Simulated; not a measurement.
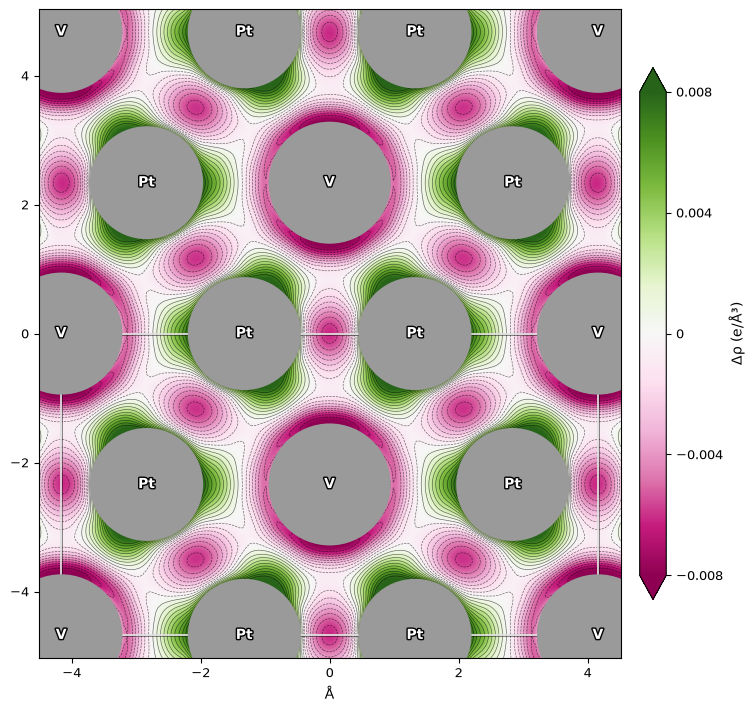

VPt₂: difference of two self-consistent densities at the same geometry, ρ(r2SCAN) − ρ(PBE), on the (110) plane of the conventional cell. Grey discs cover the cores, where the PAW densities can't be compared. Cores are masked to 0.9 Å (V) and 0.9 Å (Pt).

Space group Immm; not relaxed (largest force 0.4 eV/Å); spin-polarised. Spin-orbit coupling, left out here, splits and shifts the levels of such heavy elements, by tenths of an eV up to several eV.

Both runs: unnamed code, scalar-relativistic, plane waves and PAW, same cutoff, k-points and PAW files (made with PBE).

**What differs between the two levels of theory?**

Against PBE, and outside the masked cores, the largest gain lies at the edge of the masked core of Pt, and the largest loss lies at the edge of the masked core of V. Bader charges are V +1.22 and Pt −0.61 e with PBE and V +1.31 and Pt −0.65 e with r2SCAN. Among metals such charges hang on how the charge between the atoms is shared out. At this volume the pressure is 6 GPa with PBE and 0 GPa with r2SCAN.

Run times: 7.9 min (r2SCAN) and 2.1 min (base cell), on 2 threads of Arm Neoverse N1, with other jobs on the host.
